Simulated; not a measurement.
## Geometry relaxation of Ta (part 2 of 2)

The same run, continued: Ta (2 atoms in the cell); DFT PBE, scalar-relativistic, plane waves, PAW, no spin polarisation; cutoff 420 eV, 16×16×16 k-mesh, Gaussian smearing of 0.1 eV. The structure derives from a Materials Project entry. It belongs to a series of runs on one base structure; here: uniaxial strain along a, b, c and atoms relaxed: +2.0 %.

Geometry of the input (Å; fractional positions):
```
3.3854  0.0000  0.0000
0.0000  3.3025  0.0000
0.0000  0.0000  3.3025
Ta 0.0000  0.0000  0.0000
Ta 0.5000  0.5000  0.5000
```

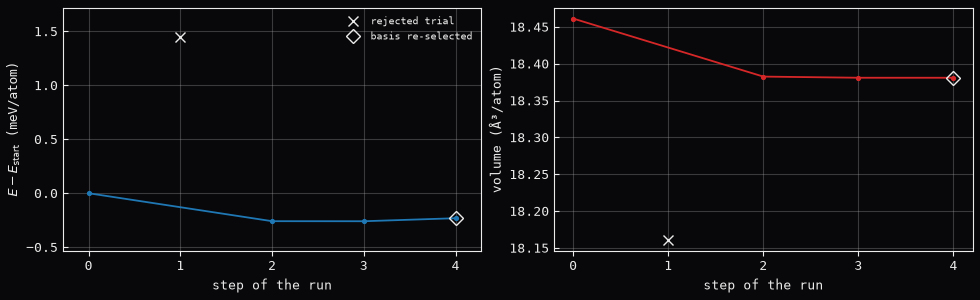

Figure 1. Progress of the relaxation, step by step (the first geometry is step 0 here and step 1 in the log). After 3 geometry steps the energy has fallen by 0.3 meV per atom. All forces vanish by symmetry, so only the cell relaxes. The pressure goes from −1.71 to −0.88 GPa. The line search rejected the trial step at point 1 (counted from 0) and went back. No atom moves by more than 0.005 Å relative to the cell. The volume changes by −0.4 %, with a = b 3.302 → 3.295 Å (−0.2 %), c stays at 3.385 Å. Among the contacts that change: Ta1–Ta2 2.884 → 2.880 Å. The space group stays I4/mmm (No. 139). A last SCF at the same geometry on a re-selected plane-wave basis shifts the energy by +0.0 meV per atom. (Atoms are counted from 1 in the order of the input.)

```
basis re-selected at this cell: Δ(F+E_penalty+E_count) = +5.545e-5 eV, ΔP = -0.002 GPa vs the last step (what re-selecting the basis moved, of the pressure what is left beyond the Pulay correction that the steps carried, after the strain that the cell walked since its last selection, with what the two solves' SCF thresholds leave and, on support functions, any second-order correction that the steps lacked; it is no measure of the basis error at this ecutwfc). This SCF's stress stands 2.21e-3 GPa from its target on what of the cell is left free (relax.cell.stress_tol is 1.50e-2 GPa) and its largest allowed force component is 1.52e-29 eV/Å (relax.f_tol is 8.00e-3 eV/Å): within both
SCF converged after 8 iterations
Free energy (F): -19864.500428 eV
Harris-Foulkes:  -19864.500428 eV  (|F-HF|=3.64e-12)
Internal energy: -19864.485720 eV  (E = F + TS)
E sigma→0 (E₀):  -19864.493074 eV
Entropy (-TS):   -0.014709 eV (-7.354 meV/atom)
Fermi energy:    18.214060 eV
--- Per-component energies (eV) ---
  E_band       = -218.168068
  E_kinetic    = 730.835875
  E_local      = -1118.109685  (includes V_loc(G=0)·N_el)
  E_nonlocal   = 29.318614
  E_hartree    = 386.587301
  E_xc         = -436.552081
  E_vxc        = -407.606404  (∫ρ·V_xc dr)
  E_paw        = -16793.120208  (= ΣΔE_a)
  E_vpaw       = -225.781347  (= ΣTr[D̂ρ^β])
  E_aug_tail   = 0.000276  (compensation charges beyond the density's cutoff)
  E_ewald      = -2663.445812
  E_smearing   = -0.014709  (= −TS)
  E_closure    = 0.000000  (closes the sum)
  Σ components = -19864.500428   (vs F -19864.500428, Δ=0.00e0)
--- Forces (eV/Å), atoms counted from 1 ---
  atom   1  Ta     0.00000000     0.00000000    -0.00000000
  atom   2  Ta    -0.00000000    -0.00000000     0.00000000
  max |Σ_I F_I| component: 5.13e-30 eV/Å
--- Stress (GPa, compression-positive) ---
       -2.624573      -0.000000       0.000000
       -0.000000      -0.002206      -0.000000
        0.000000      -0.000000      -0.002206
  P = ⅓ Tr σ = -0.8763 GPa (-8.763 kbar)
--- Band table (eV; the first three rows and the last of 405) ---
  k-point 0: bands = ["-48.9149", "-48.7303", "-15.7002", "-15.6372", "-15.6372", "-14.8922", "-14.8882", "-14.8882", "10.3931", "14.4894", "14.5689", "18.8458", "18.8458", "19.1734", "21.9184", "22.3689", "24.8204"]
  k-point 1: bands = ["-48.9129", "-48.7318", "-15.6922", "-15.6384", "-15.6297", "-14.9045", "-14.8997", "-14.8950", "10.4800", "14.5418", "14.6311", "18.8289", "18.8872", "19.1550", "21.9039", "22.2895", "24.2383"]
  k-point 2: bands = ["-48.9068", "-48.7362", "-15.6685", "-15.6411", "-15.6075", "-14.9518", "-14.9217", "-14.9153", "10.7367", "14.6897", "14.8141", "18.7857", "19.0109", "19.1075", "21.6379", "22.3006", "23.2448"]
  k-point 404: bands = ["-48.8017", "-48.8017", "-15.4524", "-15.4524", "-15.4524", "-15.4524", "-15.4305", "-15.4305", "16.8957", "16.8957", "17.0477", "17.0477", "17.0477", "17.0477", "23.0317", "23.0317", "23.3223"]
--- Relaxed structure (4 steps of the walk, 3 accepted, 1 SCFs on fresh bases) ---
  F+E_penalty+E_count = -19864.50042843 eV   max|allowed force component| = 1.519e-29 eV/Å   (the final SCF, on the basis selected at the relaxed cell)
  cell:  # Å, volume = 36.7620 Å³
    - [3.385443639, -1.5049844498581451e-127, -7.074648053814755e-129]
    - [-1.4680975760779596e-127, 3.2952743657558314, 0.0]
    - [-6.901249817158625e-129, 0.0, 3.2952743657558314]
  atoms:
    - { symbol: Ta, position: [0.0, 0.0, 0.0] }
    - { symbol: Ta, position: [0.5, 0.5000000000000001, 0.5000000000000001] }
```

### Trajectory as extended XYZ (Å, eV, eV/Å), 5 frames, from step=1 to step=5
```
2
Lattice="3.3854 0.0000 0.0000 0.0000 3.3025 0.0000 0.0000 0.0000 3.3025" Properties=species:S:1:pos:R:3:forces:R:3 step=1 energy=-19864.49996 pressure_GPa=-1.71
Ta    0.0000    0.0000    0.0000    0.0000   0.0000   0.0000
Ta    1.6927    1.6512    1.6512    0.0000   0.0000   0.0000
2
Lattice="3.3854 0.0000 0.0000 0.0000 3.2755 0.0000 0.0000 0.0000 3.2755" Properties=species:S:1:pos:R:3:forces:R:3 step=2 energy=-19864.49707 pressure_GPa=1.50 accepted=F
Ta    0.0000    0.0000    0.0000    0.0000   0.0000   0.0000
Ta    1.6927    1.6378    1.6378    0.0000   0.0000   0.0000
2
Lattice="3.3854 0.0000 0.0000 0.0000 3.2954 0.0000 0.0000 0.0000 3.2954" Properties=species:S:1:pos:R:3:forces:R:3 step=3 energy=-19864.50048 pressure_GPa=-0.89
Ta    0.0000    0.0000    0.0000    0.0000   0.0000   0.0000
Ta    1.6927    1.6477    1.6477    0.0000   0.0000   0.0000
2
Lattice="3.3854 0.0000 0.0000 0.0000 3.2953 0.0000 0.0000 0.0000 3.2953" Properties=species:S:1:pos:R:3:forces:R:3 step=4 energy=-19864.50048 pressure_GPa=-0.87
Ta    0.0000    0.0000    0.0000    0.0000   0.0000   0.0000
Ta    1.6927    1.6476    1.6476    0.0000   0.0000   0.0000
2
Lattice="3.3854 0.0000 0.0000 0.0000 3.2953 0.0000 0.0000 0.0000 3.2953" Properties=species:S:1:pos:R:3:forces:R:3 step=5 energy=-19864.50043 pressure_GPa=-0.88
Ta    0.0000    0.0000    0.0000    0.0000   0.0000   0.0000
Ta    1.6927    1.6476    1.6476    0.0000   0.0000   0.0000
```

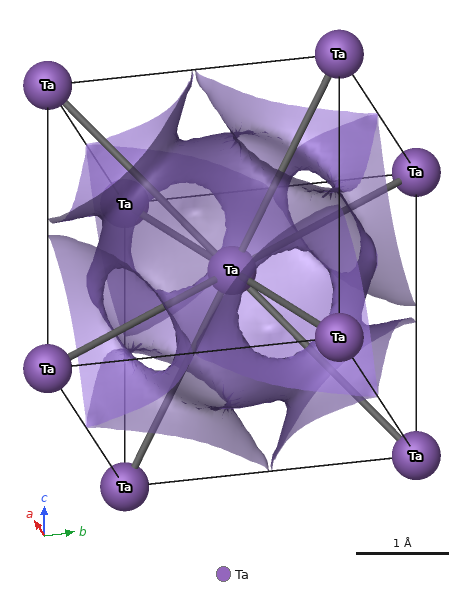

Figure 2. Isosurface of the ELF at 0.4 (purple), seen at an oblique angle. Only the valence region is drawn (cores and ρ < 0.01 e/Å³ removed). Sticks mark near contacts. The outline is the cell set on symmetry axes. The ELF exceeds this value in one network that runs through the whole crystal, counted in one cell of 2 atoms.  Values along some short contacts: Ta–Ta (2.88 Å): the ELF is about 0.30 at the midpoint; no shared electron pair. In a PAW calculation such maps are meaningful between the atoms, not at the nuclei.

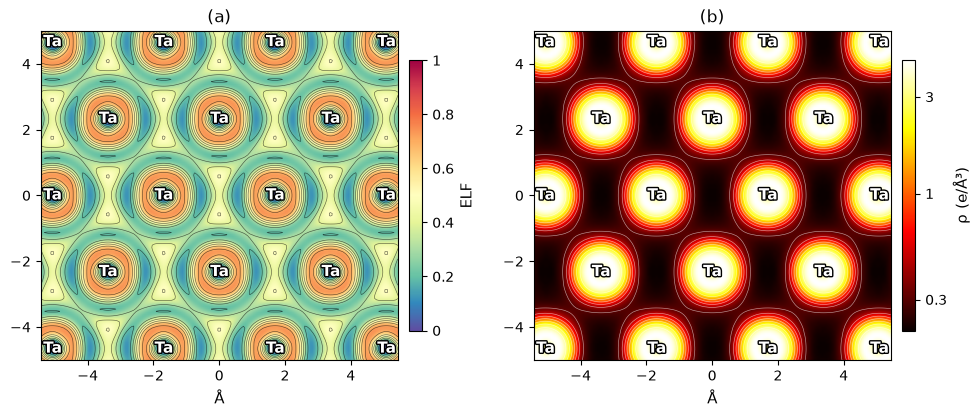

Figure 3. (a) ELF; (b) valence charge density (pseudo) on the (11̄0) plane of the conventional cell. Ta–Ta (2.88 Å): ρ is about 0.3 e/Å³ halfway; the ELF is about 0.30 at the midpoint; no localised pair between them. Away from the nuclei the density in this plane falls to 0.21 e/Å³ at its lowest. The strong features right at Ta lie inside the PAW spheres (semicore, d or f shells) and say nothing about bonding.

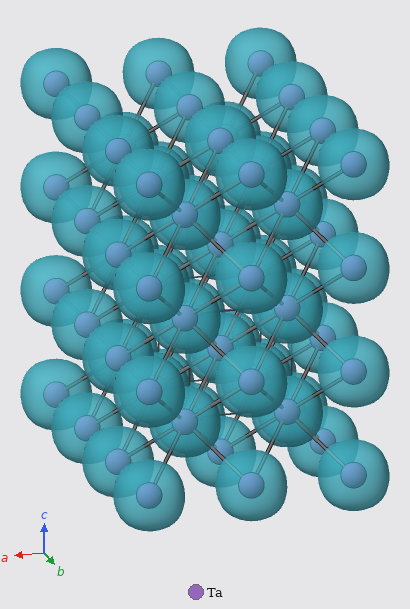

Figure 4. Isosurface of the valence electron density at 0.4 e/Å³ (cyan), seen at an oblique angle. Sticks mark near contacts. The outline is the cell set on symmetry axes. At this value the density breaks into separate islands; it holds about 75 % of the electrons treated as valence (semicore included). It is pinched off along the Ta–Ta (2.88 Å) contacts. On the grid the lowest density along these lines, outside the cores, is 0.3 e/Å³ (Ta–Ta, 2.88 Å).

### Key numbers

| quantity | value |
| --- | --- |
| outcome | converged |
| space group (tolerance 0.01 Å) | I4/mmm (139) |
| electrons treated | 26 |
| free energy | −19864.5004 eV |
| Fermi energy | 18.214 eV |
| gap on the k-point mesh | none (metallic) |
| pressure | −0.88 GPa |
| final volume | 36.76 Å³ |
| largest force (length of the vector) at the end | under 0.001 eV/Å |
| final cell | a = 3.385 Å, b = 3.295 Å, c = 3.295 Å, α = 90.00°, β = 90.00°, γ = 90.00° |
| hardware | 1 thread of Intel Xeon (Granite Rapids), 32 GiB of memory available, shared host |
| wall time | 33 s |
| peak memory | 0.57 GiB |

Spin–orbit coupling is left out, which matters for Ta.
